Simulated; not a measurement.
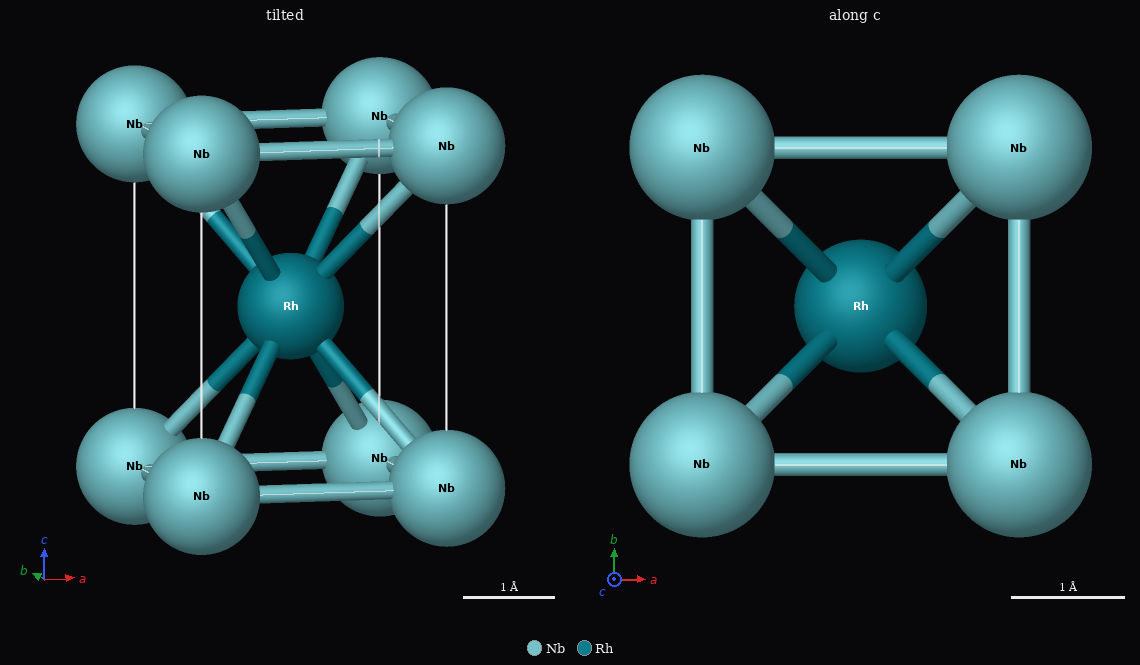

The crystal in a ball-and-stick representation, seen slightly off an axis and along the c axis. The edges of the conventional unit cell are marked.

The structure is one of NbRh. The structure has P4/mmm (No. 123) symmetry and a primitive tetragonal lattice. Prototype: CuAu (L1₀) type. Cell content 1 Nb, 1 Rh; Z = 1. Each Nb has eight Rh and four Nb in a cuboctahedral arrangement (about 2.8 Å to Rh, 2.8 Å to Nb). Each Rh is bonded to eight Nb and four Rh in a cuboctahedral arrangement (about 2.8 Å to Nb, 2.8 Å to Rh). The bonds build a three-dimensional framework.

The model was built from a structure as deposited in the Crystallography Open Database. Earlier steps of the study, as a rule a relaxation of our own, may have changed the cell and positions, so they can lie some per cent off the listed ones. A calculation with the program used it as input.

Timing: a run of the PBEsol phonon calculation behind this took 1.9 min of wall time on one thread of Arm Neoverse V1, with a peak memory of 0.95 GiB. The host was shared, and the program was a development build.
